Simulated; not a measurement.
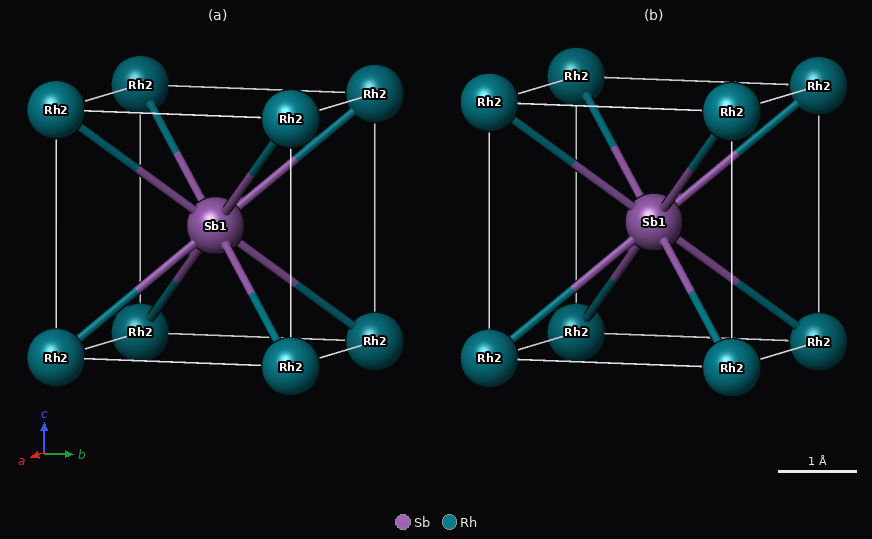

The structure of crystalline SbRh (a generated structure, set up in Pm-3m) (coarse preliminary run) before (left) and after (right) a relaxation, at one scale.

The picture is a ball-and-stick view of the cell of the calculation, seen slightly off an axis.

Case: In → Sb on all its sites, cell and atoms relaxed.

Level of theory: DFT PBE, scalar-relativistic, plane waves, PAW. Set-up: plane-wave cutoff 420 eV; k-point mesh 6 × 6 × 6; occupations gaussian; smearing width 0.1 eV; no spin polarisation; cell and atoms relaxed; force threshold 0.05 eV/Å; at most 60 steps.

Question: Summarise the run.

Answer: No atom moves by more than 0.005 Å relative to the cell. Cell: a = b = c 3.214 → 3.320 Å (+3.3 %). Volume +10.3 %. Among the contacts that change: Sb1–Sb1 3.214 → 3.320 Å, Sb1–Rh2 2.783 → 2.875 Å. The space group stays Pm-3m (No. 221). Over 3 accepted moves (4 points after the start) the energy falls by 0.164 eV per cell of the calculation. All forces vanish by symmetry, so only the cell relaxes. The pressure goes from 16.73 to 0.07 GPa. At 1 point the geometry stayed and the basis and grid were re-selected for the new cell (energy shift of 1.6 meV per cell of the calculation at most each time). The run took roughly 4 core-seconds on a shared host.
